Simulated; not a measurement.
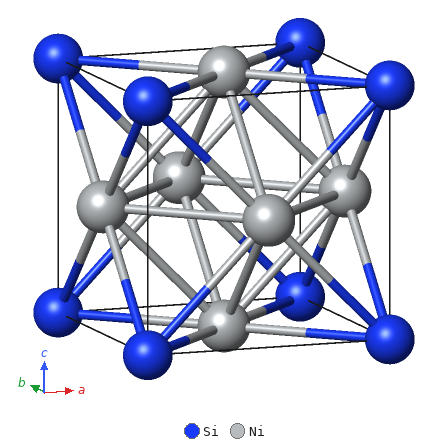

System: SiNi₃, space group Pm-3m (No. 221). The picture shows the cell.

Starting cell:
```xyz
4
Lattice="3.5063 0.0000 0.0000 0.0000 3.5063 0.0000 0.0000 0.0000 3.5063" Properties=species:S:1:pos:R:3 pbc="T T T"
Si    0.0000    0.0000    0.0000
Ni    0.0000    1.7531    1.7531
Ni    1.7531    0.0000    1.7531
Ni    1.7531    1.7531    0.0000
```

Calculation: homogeneous strain of a crystal along one Voigt pattern with engineering shear, fractional coordinates fixed, by plane-wave density functional theory with PAW datasets, free energies less that of the undisturbed cell; scalar-relativistic. Level: PBE, no spin polarisation.

- wave cutoff: 420 eV
- k mesh: 14×14×14
- occupations: Gaussian
- smearing width: 0.15 eV
- k shift: (0, 0, 0) (mesh steps)
- start: relaxed
- strain pattern: (0, 0, 0, 0, 1, 0) (xx yy zz yz xz xy with engineering shear)

The points at strain −0.045, −0.015, 0.03 and 0.06 follow from computed ones by symmetry.

Describe the result: the energy change and tensile stress summed over the strain pattern against strain. The strain takes the values −0.0600, −0.0450, −0.0300, −0.0150, 0.0000, 0.0150, 0.0300, 0.0375, 0.0450, 0.0525, 0.0600.

The energy rises on both sides of the starting structure, which is therefore the lowest of these points. The energy change is 15.94 meV/atom at strain −0.0600 and 15.94 meV/atom at 0.0600; the lowest computed point is at strain 0.0000 (0.00 meV/atom). The tensile stress summed over the strain pattern rises from −7.9 GPa at strain −0.0600 to 7.9 GPa at 0.0600, and changes sign near 0.000. The slope of stress against strain at the start, which at zero pressure is the clamped-ion constant C55, is 130 GPa.

```json
{"strain": "-0.0600", "energy change (meV/atom)": "15.94", "tensile stress summed over the strain pattern (GPa)": "-7.9"}
{"strain": "-0.0450", "energy change (meV/atom)": "8.93", "tensile stress summed over the strain pattern (GPa)": "-5.9"}
{"strain": "-0.0300", "energy change (meV/atom)": "3.96", "tensile stress summed over the strain pattern (GPa)": "-3.9"}
{"strain": "-0.0150", "energy change (meV/atom)": "0.99", "tensile stress summed over the strain pattern (GPa)": "-2.0"}
{"strain": "0.0000", "energy change (meV/atom)": "0.00", "tensile stress summed over the strain pattern (GPa)": "0.0"}
{"strain": "0.0150", "energy change (meV/atom)": "0.99", "tensile stress summed over the strain pattern (GPa)": "2.0"}
{"strain": "0.0300", "energy change (meV/atom)": "3.96", "tensile stress summed over the strain pattern (GPa)": "3.9"}
{"strain": "0.0375", "energy change (meV/atom)": "6.19", "tensile stress summed over the strain pattern (GPa)": "4.9"}
{"strain": "0.0450", "energy change (meV/atom)": "8.93", "tensile stress summed over the strain pattern (GPa)": "5.9"}
{"strain": "0.0525", "energy change (meV/atom)": "12.18", "tensile stress summed over the strain pattern (GPa)": "6.9"}
{"strain": "0.0600", "energy change (meV/atom)": "15.94", "tensile stress summed over the strain pattern (GPa)": "7.9"}
```

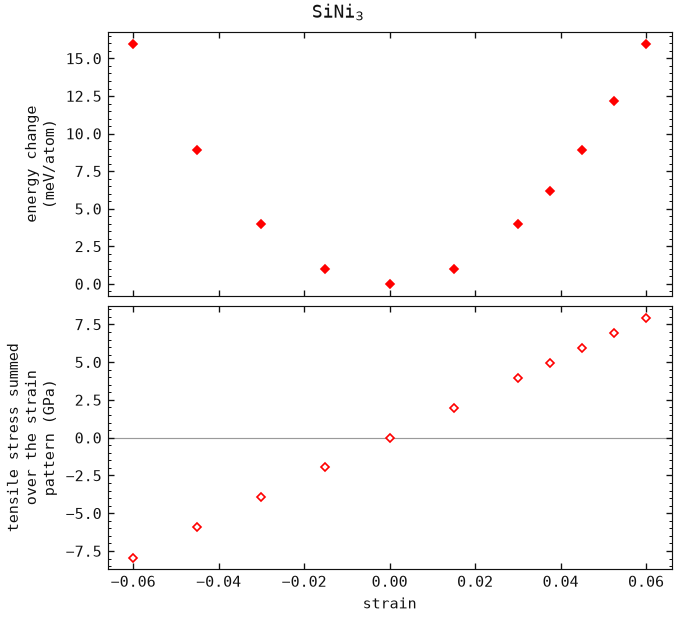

Limits of the calculation: no spin polarisation, a magnetic state may lie lower.

Timing: 7 of the runs behind this (PBE single point; inputs of 4 atoms) took 13 to 43 s of wall time each (median 33 s), on one thread of Intel Xeon Platinum 8259CL (Skylake/Cascade Lake). Launch command: `dft run input.yaml --threads 1 --pin off --max-ram 2560MiB --backend cpu --events-out ev --progress --plain --runs-dir out`. The hosts were shared, so the times are rough. The program was a development build.
